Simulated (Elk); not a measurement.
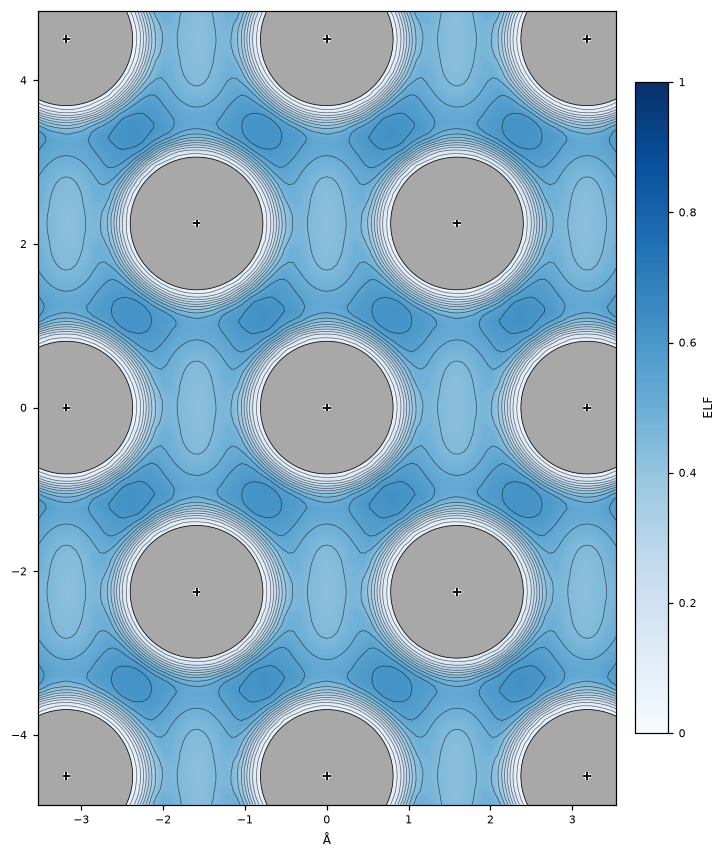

The electron localisation function on a plane through atoms (crosses mark nuclei in the plane; grey discs cover the cores).

Computed with Elk 11.2.3 (patched build), Kohn-Sham DFT of a periodic cell, PBE, APW+lo with extra local orbitals.

Candidates:
A. Te, a = 4.45 Å, b = 4.45 Å, c = 5.91 Å, α = 90.00°, β = 90.00°, γ = 120.00°. Space group P3₂21.
B. TePb, a = 6.46 Å, b = 6.46 Å, c = 6.46 Å, α = 90.00°, β = 90.00°, γ = 90.00°. Space group Fm-3m.
C. Al, a = 3.18 Å, b = 3.18 Å, c = 3.18 Å, α = 90.00°, β = 90.00°, γ = 90.00°. Space group Im-3m; a cell that goes back to a database of computed crystals (as listed there, or changed since), not necessarily the ambient phase.

### Which candidate gave the map?

Candidate C: Al on the (011̄) plane of the conventional cell, which holds Al. Al–Al (2.76 Å): the ELF peaks at about 0.60 between the atoms.

Timing: 3 timed runs behind this (PBE single point) needed 11 s to 4.6 min of wall time each, on 4 threads of Arm Neoverse N1. Launch command: `OMP_NUM_THREADS=4 elk`. The hosts were shared with other jobs, which can slow a run.
